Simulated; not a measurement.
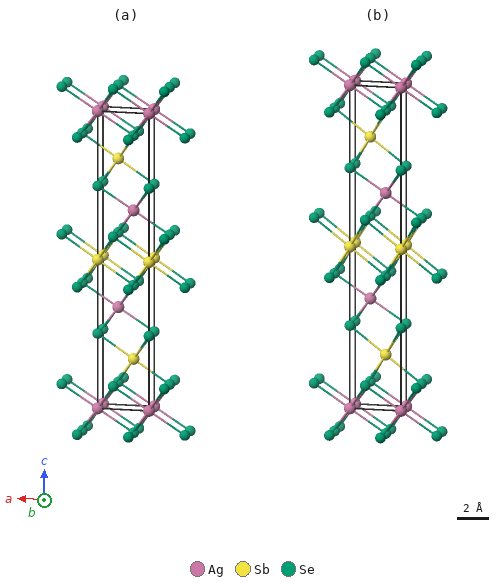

Left: a symmetric starting cell of AgSbSe$_{2}$. Right: the same structure after one change, at the same scale. A ball-and-stick model of the conventional cell (3 times the calculation's cell), seen from a free direction. Lengths and directions refer to the drawn axes.

These are results of an electronic-structure code, DFT PBEsol, scalar-relativistic, plane waves, PAW, not measurements. Set-up: plane-wave cutoff 420 eV; k-point mesh 12 × 12 × 12; occupations gaussian; smearing width 0.1 eV; no spin polarisation.

### Which change leads from the left to the right?

The cell is strained by +8.7 % along c and −0.3 % across it (volume +8.1 %) and the Se atoms are displaced by 0.09 Å relative to the cell. No relaxation follows. The starting cell wasn't computed here and needn't be at equilibrium, so pressure and forces aren't due to the change alone.

### And its effect?

Among the bonded contacts that change: Sb–Se 2.897 → 3.035 Å, Ag–Se 2.858 → 2.879 Å. The space group stays R-3m (No. 166). The pressure is −7.0 GPa (not all of it need come from the change, since the unchanged cell can be under pressure at this level too). The principal stresses (compression positive) are −9.7 GPa along c and −5.7 GPa across it. The largest forces, 0.62 eV/Å, act on 2 Se atoms of the calculation's cell. The forces point straight back along the displacements (cosine −1.00).

The PBEsol single point behind this (4 atoms in its input) took 1.8 min on one thread (processor not recorded). Launch command: `dft run input.yaml --threads 1 --pin off --max-ram 1331MiB --backend cpu --events-out ev --progress --plain --runs-dir out`. The program was a development build.
